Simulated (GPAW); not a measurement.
VO₂

The calculation's input:

```
import numpy as np
from ase.dft.bandgap import bandgap
from ase.io import read, write
from ase.units import Bohr, GPa
from gpaw import GPAW, PW
from gpaw.elf import elf_from_dft_calculation
from gpaw.hyperfine import hyperfine_parameters

atoms = read('VO2.xyz')
atoms.set_initial_magnetic_moments([2.0, 2.0, 2.0, 2.0, 0.0, 0.0, 0.0, 0.0, 0.0, 0.0, 0.0, 0.0])

calc = GPAW(mode=PW(800),
            xc='PBE',
            kpts={'size': (4, 4, 4), 'gamma': True},
            occupations={'name': 'fermi-dirac', 'width': 0.05},
            setups={'V': '5'},
            nbands=-35,
            convergence={'density': 1e-05, 'energy': 1e-05},
            maxiter=150,
            txt='gpaw.txt')
atoms.calc = calc
energy = atoms.get_potential_energy()
forces = atoms.get_forces()
stress = atoms.get_stress()
calc.write('gs.gpw')
write('result.traj', atoms)
print(f'Energy: {energy:.6f} eV')
print('Forces (eV/A):')
print(forces.round(4))
print('Stress (GPa):', (stress / GPa).round(3))
print('Moments:', calc.get_magnetic_moments().round(3))
print('Fermi level:', round(calc.get_fermi_level(), 4), 'eV')
print(f'Gap: {bandgap(calc)[0]:.4f} eV, direct: {bandgap(calc, direct=True)[0]:.4f} eV')

mu_N = 3.15245125e-8  # eV/T
for core in (True, False):
    A = hyperfine_parameters(calc, exclude_core=not core)
    for a, A_vv in zip(atoms, A):
        iso = np.trace(A_vv) / 3
        dip = np.linalg.eigvalsh(A_vv - iso * np.eye(3))
        print('with core' if core else 'valence', a.symbol, f'contact field {iso / (2 * mu_N):.3f} T, dipolar',
              *(dip / (2 * mu_N)).round(3), 'T')

# fields on the real-space grid
write('density.cube', atoms, data=calc.get_pseudo_density() * Bohr**3)
write('potential.cube', atoms, data=calc.get_electrostatic_potential())
write('spin.cube', atoms, data=(calc.get_pseudo_density(spin=0) - calc.get_pseudo_density(spin=1)) * Bohr**3)
write('elf.cube', atoms, data=elf_from_dft_calculation(calc).data)
```

Launched as:

```sh
OMP_NUM_THREADS=1 python run.py
```

Below, planes, directions and counts refer to the conventional cell (a = 5.44 Å, b = 4.50 Å, c = 5.43 Å, α = 90.00°, β = 112.01°, γ = 90.00°).

Space group P2₁/c; a structure from a database of computed crystals, not necessarily the ambient phase; not relaxed (largest force 0.5 eV/Å); spin-polarised.

The calculation used GPAW 26.7.0, Kohn-Sham DFT of a periodic cell, PBE, GPAW PAW data sets (gpaw-data 1.2.1), other valence.

Core electrons are frozen (PAW), and the valence fields are smoothed inside the atomic spheres.

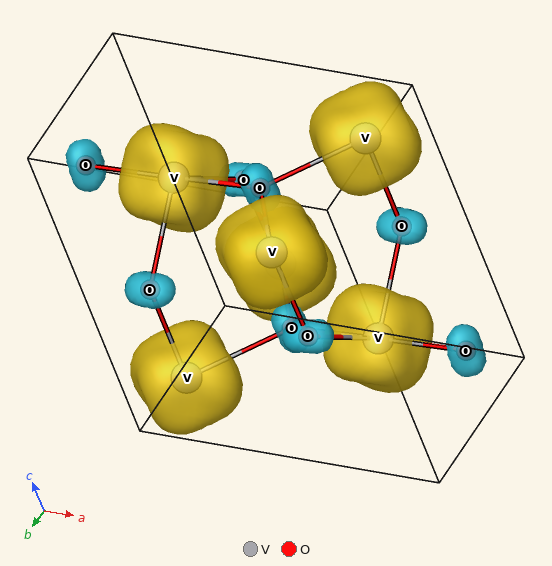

Figure 1. Isosurfaces of the spin density at +0.08 (yellow) and −0.08 e/Å³ (cyan), seen at an oblique angle. Sticks mark near contacts.

Where is the spin, and how is it ordered?

The spin density sits on V: +1.0 μB (×4) in one cell of 12 atoms, with smaller moments on O (up to −0.06 μB): parallel moments (a ferromagnetic arrangement) in this solution. The cell of the calculation (12 atoms) carries 4.0 μB of net spin moment.

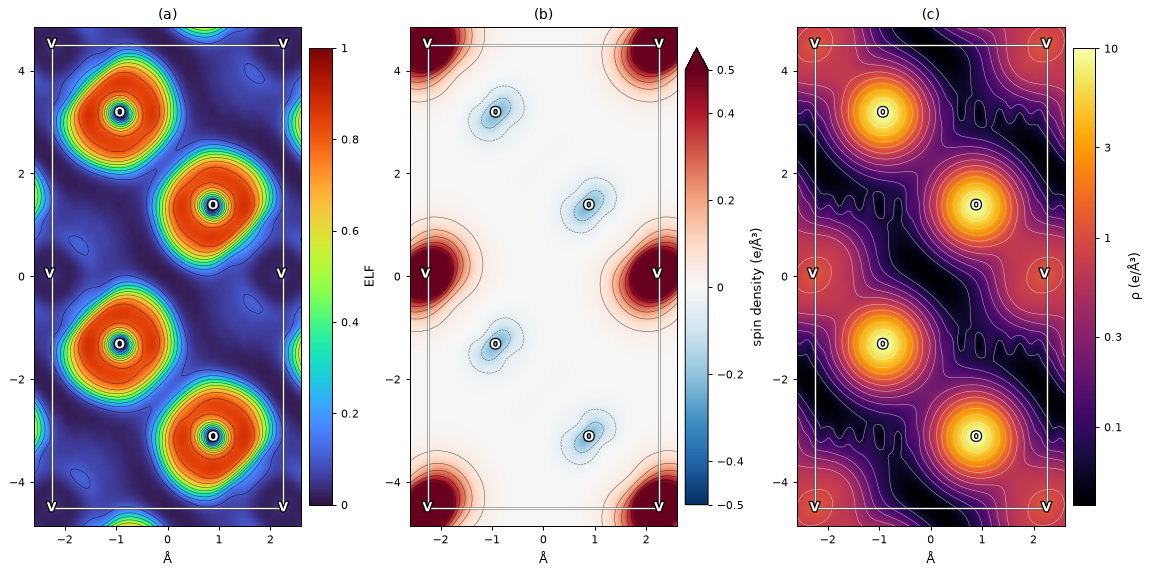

Figure 2. (a) electron localisation function; (b) magnetisation density (up minus down); (c) valence electron density on the (101) plane of the conventional cell.

What do the fields say about this system?

Atoms in the plane: V and O. V–O (1.88 Å): the density is about 0.74 e/Å³ at the midpoint; the ELF peaks at about 0.85 in the valence shell of O, 0.6 Å from its nucleus, and is about 0.30 at the midpoint (no shared electron pair shows on this line). V–O (1.93 Å): the density is about 0.65 e/Å³ at the midpoint; the ELF peaks at about 0.85 in the valence shell of O, 0.6 Å from its nucleus, and is about 0.25 at the midpoint: no localised pair shows between them. Between the atoms the lowest density in this plane is 0.04 e/Å³.

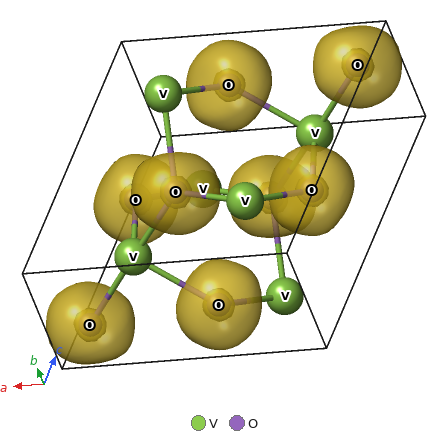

Figure 3. Isosurface of the ELF at 0.65 (yellow), seen at an oblique angle. Only the valence region is drawn (cores and ρ < 0.01 e/Å³ removed). Sticks mark near contacts.

Where are the electrons localised?

The ELF exceeds this value in eight regions wrapped around O (the valence shell of each), counted in one cell of 12 atoms. Any copies at cell faces, edges or corners count once.

A run of the GPAW calculation behind this (12 atoms in its input) took 22 min of wall time on one thread of Arm Neoverse V1. The host was shared with other jobs.
